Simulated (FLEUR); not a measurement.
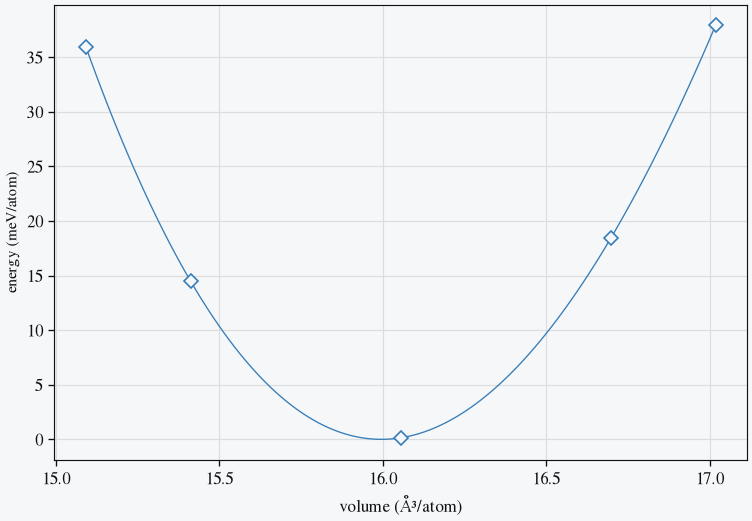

Calculation (FLEUR MaX-R8.1 (later development tree)): all-electron LAPW DFT, no spin polarisation; energies at scaled volumes of the given cell, shape and fractions fixed, counted from the fit's minimum, third-order Birch-Murnaghan fit. Level: r2SCAN.

k mesh 10×10×6; occupations Fermi–Dirac; smearing width 0.05 eV; potentials all electron; program settings basis FLAPW, kmax 4.71 1/bohr.

Cell as given: a = 2.761 Å, b = 2.761 Å, c = 4.468 Å, α = 90.00°, β = 90.00°, γ = 109.49°; 2 atoms.

Energy against volume for TiW, space group Cmmm (No. 65).

A third-order Birch–Murnaghan fit gives V0 = 16.00 Å³/atom, B0 = 205 GPa and B′ = 3.8. The energy is 35.94 meV/atom at volume 15.09 Å³/atom and 37.92 meV/atom at 17.02 Å³/atom; the lowest computed point is at volume 16.06 Å³/atom (0.13 meV/atom), and no other minimum shows.

Note: the atomic fractions, and in a volume scan the shape, are frozen while scaling, which makes layered, chain and framework solids too stiff.
